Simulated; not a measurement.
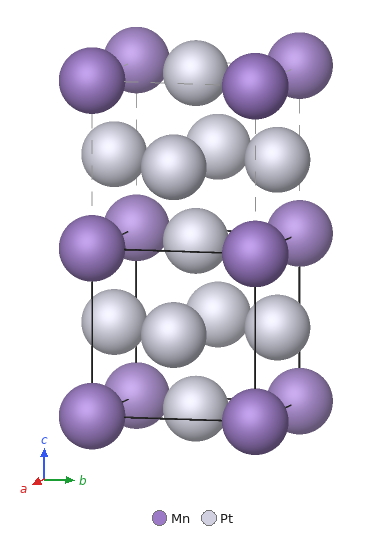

The image is a spheres-only drawing of a crystal, viewed slightly off an axis. The picture spans 1×1×2 cells, one conventional unit cell being drawn with solid lines. Cell: a = 3.897 Å, b = 3.897 Å, c = 3.897 Å, α = 90.00°, β = 90.00°, γ = 90.00°.

The formula is MnPt$_{3}$. The structure has Pm-3m (No. 221) symmetry and a primitive cubic lattice. This arrangement goes by the name Cu₃Au (L1₂) type. The cell comprises 1 formula unit: 1 Mn, 3 Pt. Each Mn has twelve Pt in a cuboctahedral arrangement at about 2.8 Å. Pt sits among eight Pt and four Mn in a cuboctahedral arrangement (about 2.8 Å to Pt, 2.8 Å to Mn).

Origin of the cell: a structure as deposited in the Crystallography Open Database. Earlier steps of the study, as a rule a relaxation of our own, may have changed the cell and positions, so they can lie some per cent off the listed ones. It was set up as input for a calculation with the program.

Cost: the run behind this (4 atoms in its input, 2 SCF iterations) lasted 16 s of wall time on one thread of Intel Xeon Platinum 8124M (Skylake/Cascade Lake), with a peak memory of 0.59 GiB. The host was shared with other jobs. The program was a development build.
